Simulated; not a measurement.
**NiH$_{2}$O$_{2}$: density, localisation and related maps**

Input

```
crystal:
  lattice:
    - [3.1733708246, 1.0e-10, 0.0]
    - [-1.5866854124, 2.7482197497, 0.0]
    - [0.0, 0.0, 4.6927048547]
  atoms:
    - { symbol: Ni, position: [0.0, 0.0, 0.0], spin: 1.76, spin_axis: [0.0, 0.0, 1.0] }
    - { symbol: H, position: [0.3333333333, 0.6666666667, 0.424109866] }
    - { symbol: H, position: [0.6666666667, 0.3333333333, 0.5801520683] }
    - { symbol: O, position: [0.3333333333, 0.6666666667, 0.2125928289] }
    - { symbol: O, position: [0.6666666667, 0.3333333333, 0.7874071711] }
basis:
  ecutwfc: 420
  ecutrho_ratio: 4
kpoints:
  mp_grid: { grid: [8, 8, 6] }
hamiltonian:
  xc: pbe
scf:
  occupations: { method: gaussian, width: 0.05 }
  lower_state_search: "off"
output:
  forces: true
  stress: true
  eigenvalues: true
  populations: true
  write_density: true
  write_potential: true
  elf: true
  volumetric_format: npy
magnetization:
  noncollinear: true
  spin_orbit: true
checkpoint:
  read: start.run
  write: ck
  compress: false
  write_wavefunctions: false
  write_every: 100000
```

Launched as:

```sh
dft run input.yaml --threads 4 --pin off --max-ram 7168MiB --backend cpu --events-out ev --progress --plain --runs-dir out
```

Space group P3m1; started from the NiH2O2 prototype; changed on purpose from its base cell (atom 2 (H) moved 0.02 A along z); not relaxed (largest force 0.9 eV/Å).

All numbers below come from DFT PBE, spin-orbit coupling, plane waves, PAW.

The density is the valence pseudo-density of a PAW calculation; it isn't the true density close to the nuclei.

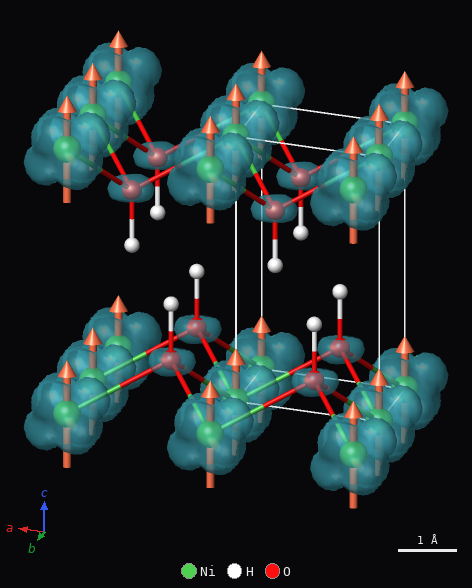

Figure 1. Isosurface of the size of the magnetisation density at 0.2 e/Å³ (cyan), with the spin moments of the magnetic sites as arrows; seen at an oblique angle.

> Describe the magnetic structure.

Spin moments: Ni 1.6 μB. There is one magnetic site in the cell, along [0 0 1] of the cell.

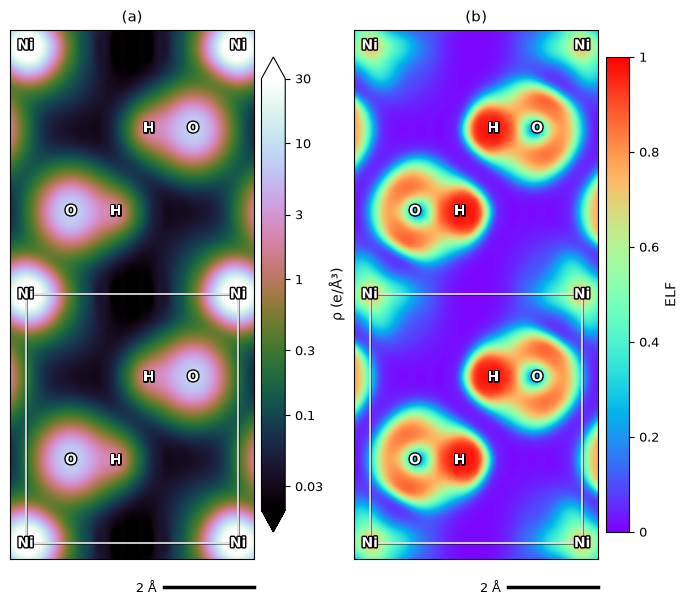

Figure 2. (a) valence charge density (pseudo); (b) electron localisation function on the (110) plane of the calculation cell.

> Describe what can be read from this map.

- The plane passes through Ni, H and O nuclei.
- O–H (0.97 Å): ρ at the midpoint is about 3.7 e/Å³; the ELF climbs to about 1 towards the hydrogen, as it does in any bond to H (an ordinary covalent bond to hydrogen).
- Ni–O (2.09 Å): ρ at the midpoint is about 0.45 e/Å³; the ELF peaks at about 0.85 in the valence shell of O, 0.7 Å from its nucleus, and is about 0.15 at the midpoint; no localised pair shows between them.
- Between the atoms the lowest density in this plane is 0.008 e/Å³.
- The features right at Ni lie inside the PAW spheres, where the map follows smoothed inner orbitals and isn't to be read closely.

> Does the calculation give a band gap?

It is gapped, with a Kohn–Sham gap of 1.2 eV on the k-point mesh, an upper bound to the gap of this method.

Cost: the PBE single point with spin-orbit coupling behind this (5 atoms in its input) took 13 s of wall time on 4 threads of Arm Neoverse V2, with a peak memory of 0.62 GiB. The host was shared, so the time is rough. The program was a development build.
